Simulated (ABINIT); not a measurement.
Cs2SnI6

Input file:

```
# Pseudopotentials
pp_dirpath "./"
pseudos "Cs.GGA_PBE-JTH.xml, I.GGA_PBE-JTH.xml, Sn.GGA_PBE-JTH.xml"

# Structure
acell 15.5372427979 15.5372427979 15.5372427979
rprim
     0.0000000000     0.7071067812     0.7071067812
     0.7071067812     0.0000000000     0.7071067812
     0.7071067812     0.7071067812     0.0000000000
ntypat 3
znucl 55 53 50
natom 9
typat 1 1 2 2 2 2 2 2 3
xred
     0.7500000000     0.7500000000     0.7500000000
     0.2500000000     0.2500000000     0.2500000000
     0.7546400000     0.7546400000     0.2453600000
     0.2453600000     0.2453600000     0.7546400000
     0.7546400000     0.2453600000     0.7546400000
     0.2453600000     0.7546400000     0.7546400000
     0.2453600000     0.7546400000     0.2453600000
     0.7546400000     0.2453600000     0.2453600000
     0.0000000000     0.0000000000     0.0000000000

# Plane-wave basis
ecut 20.0
pawecutdg 40.0

# k points
kptopt 1
ngkpt 2 2 2
nshiftk 1
shiftk 0.0 0.0 0.0

# Exchange and correlation
ixc 11

# Bands and occupations
nband 45
occopt 3
tsmear 0.00183747

# SCF cycle
nstep 100
tolvrs 1.0e-9

# Output
iomode 3
prtwf 0
prteig 0
prtebands 0
enunit 2
prtvol 2
prtden 1
prtvha 1
prtvclmb 1
prtpot 1
```

Launched as:

```sh
abinit run.abi > log 2>&1
```

Below, planes, directions and counts refer to the conventional cell (a = 11.63 Å, b = 11.63 Å, c = 11.63 Å, α = 90.00°, β = 90.00°, γ = 90.00°).

Space group Fm-3m.

Theory: ABINIT 10.8.3, ABINIT Kohn-Sham DFT of a periodic cell, PBE, JTH PAW PBE v2.0.

What will maps of the valence pseudo-density show?

Answer. Sn–I (2.85 Å): the density is about 0.37 e/Å³ at the midpoint.
Cs–I (4.11 Å): ρ at the midpoint is about 0.04 e/Å³.

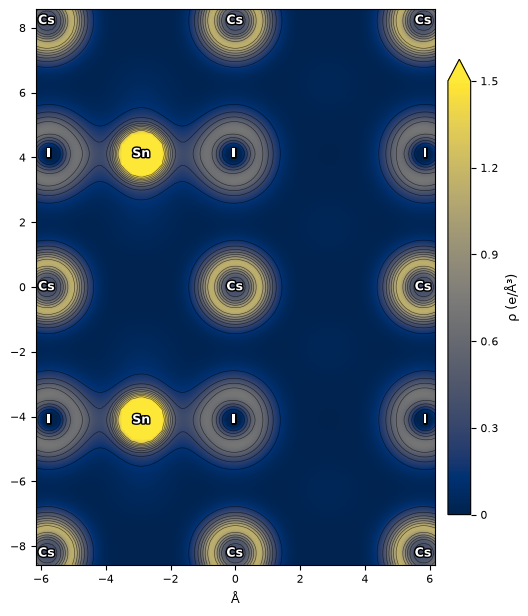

Computed valence pseudo-density on the (110) plane of the conventional cell. 

The density is the valence pseudo-density of a PAW calculation; it isn't the true density close to the nuclei.

Time and hardware: the PBE single point behind this (9 atoms in its input) took 64 s of wall time on one thread of Arm Neoverse V1. The host was shared, so the time is rough.
